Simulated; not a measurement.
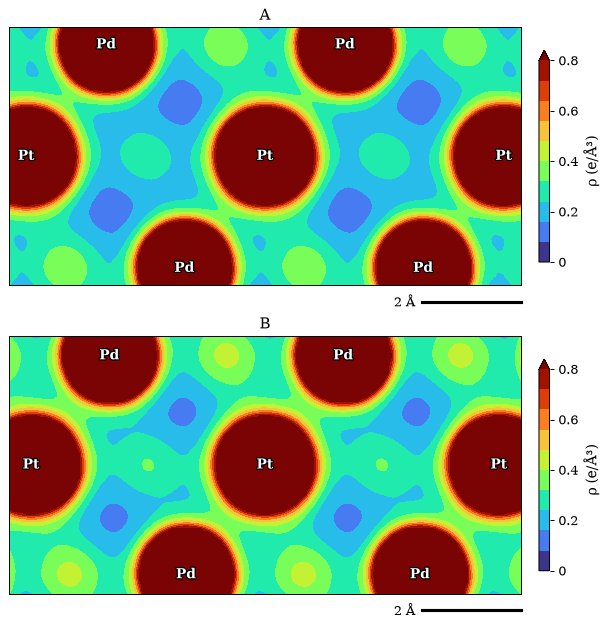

PdPt. The valence electron density of two cells that differ in size, on the (101̄) plane of each (indices in the axes of the calculation cell), at one length scale and on one colour scale; one has 14.2 and the other 15.1 Å³ an atom.

Computed with Kohn-Sham DFT of a periodic cell, PBE, built-in PAW.

Core electrons are frozen (PAW), and the valence fields are smoothed inside the atomic spheres.

The larger cell:

```xyz
2
Lattice="2.7668 0.0000 0.0000 -1.3834 0.7987 4.5604 1.3834 -2.3961 0.0000" Properties=species:S:1:pos:R:3 pbc="T T T"
Pt    1.3834   -0.7987    2.2802
Pd    0.0000    0.0000    0.0000
```

The smaller cell: a = 2.710 Å, b = 4.733 Å, c = 2.710 Å, α = 106.64°, β = 60.00°, γ = 106.64°.

Question: Which panel shows the smaller cell, and what does the compression change?

Answer: Panel B is the smaller cell, by 6 % in volume. From the larger cell to the smaller, the shortest Pd–Pt contact goes from 2.78 to 2.73 Å, and the density at its midpoint from 0.33 to 0.36 e/Å³; the pressure goes from 4.4 to 21 GPa.

Of two timed runs behind this (PBE single point; inputs of 2 atoms), the shorter took 3.4 s of wall time and the longer 4.4 s, on 2 threads of Intel Xeon at 2.7 GHz. Launch command: `dft run input.yaml --threads 2 --pin off --max-ram 5120MiB --backend cpu --events-out ev --progress --plain --runs-dir out`. The hosts were shared, and the program was a development build.
